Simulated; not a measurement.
System: rocksalt RbBr, space group Fm-3m (No. 225), 2 atoms in the primitive cell; cubic a = 6.854 Å. Run without spin-orbit coupling: LDA, built-in PAW, 7×7×7 k mesh, 420 eV cutoff, Fermi-Dirac smearing of 0.05 eV. Run with it: LDA, built-in PAW, 7×7×7 k mesh, 420 eV cutoff, Methfessel-Paxton smearing of 0.05 eV. Neither carries moments.

Without spin-orbit coupling the direct gap is 3.95 eV at Γ.

Q: What does spin-orbit coupling change near the gap?

A: The threefold valence top at Γ (six states with spin) splits into a fourfold level on top and a twofold one 0.51 eV below it, the split-off level. The vertical gap goes from 3.95 to 3.79 eV at Γ. A third of the splitting is 0.17 eV, which accounts for the change at Γ: the fourfold level rises by about that much. The smallest gap over all k points computed narrows from 3.95 eV (valence top at Γ, conduction bottom at Γ) to 3.79 eV.

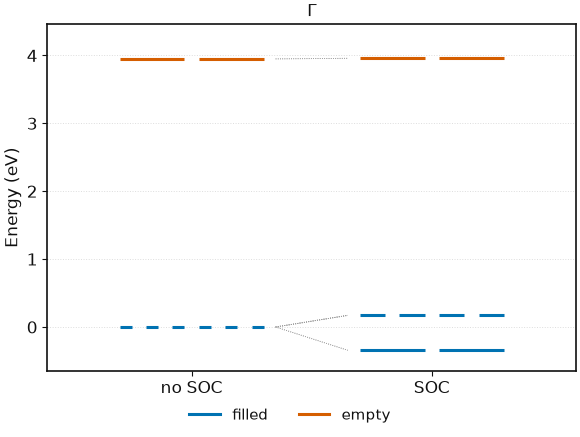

Levels at Γ, each bar one state with spin counted. Zero is the valence top without spin-orbit coupling, and the two sets are aligned on the mean of the six top valence states at Γ.

The PAW data sets were made with another functional. LDA, GGA and most meta-GGA functionals understate gaps.

Of two timed runs behind this (inputs of 2 atoms), the shorter needed 4.6 s of wall time and the longer 7.6 s, on 1 to 2 threads of Arm Neoverse V2 or Intel Xeon at 2.3 GHz. Among them: LDA band structure, 7.6 s on one thread. The hosts were shared, so the times are rough. The program was a development build.
